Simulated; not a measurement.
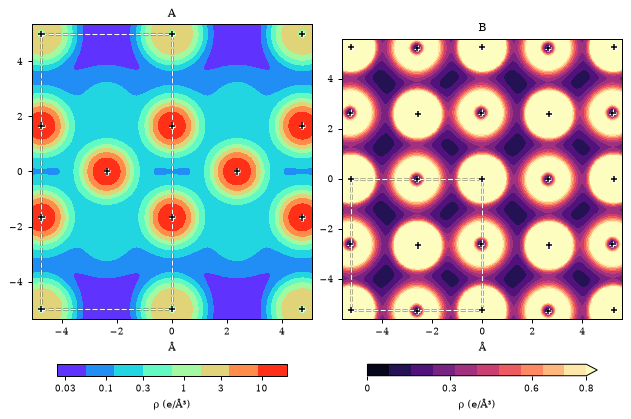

The valence pseudo-density of 2 systems, each on a plane through atoms (crosses mark nuclei in the plane).

The calculation used an electronic-structure code, DFT PBEsol, scalar-relativistic, plane waves, PAW.

System 1: SrAg$_{5}$, the (110) plane of the conventional cell. Space group P6/mmm; changed on purpose from its base cell (equal strain along all axes, cell held, atoms relaxed: +3.0 %); computed pressure about −5 GPa in this cell; computed without spin polarisation.

System 2: ZrS, the (010) plane of the conventional cell. Space group P1; changed on purpose from its base cell (all atoms moved at random (sigma 0.06 A a component)); not relaxed (largest force 0.6 eV/Å); computed pressure about −6 GPa in this cell.

Q: Match each panel to its system.

A: Panel A is system 1, SrAg$_{5}$: the plane holds Sr and Ag. Ag–Ag (2.90 Å): the density is about 0.22 e/Å³ at the midpoint. Panel B is system 2, ZrS: the plane holds Zr and S. Zr–S (2.54 Å): ρ at the midpoint is about 0.41 e/Å³.

Run times: of two timed runs behind this (PBEsol single point; inputs of 6 to 8 atoms), the shorter took 23 s of wall time and the longer 8.4 min, on one thread of Arm Neoverse V1 or Arm Neoverse V2. The hosts were shared, so the times are rough. The program was a development build.
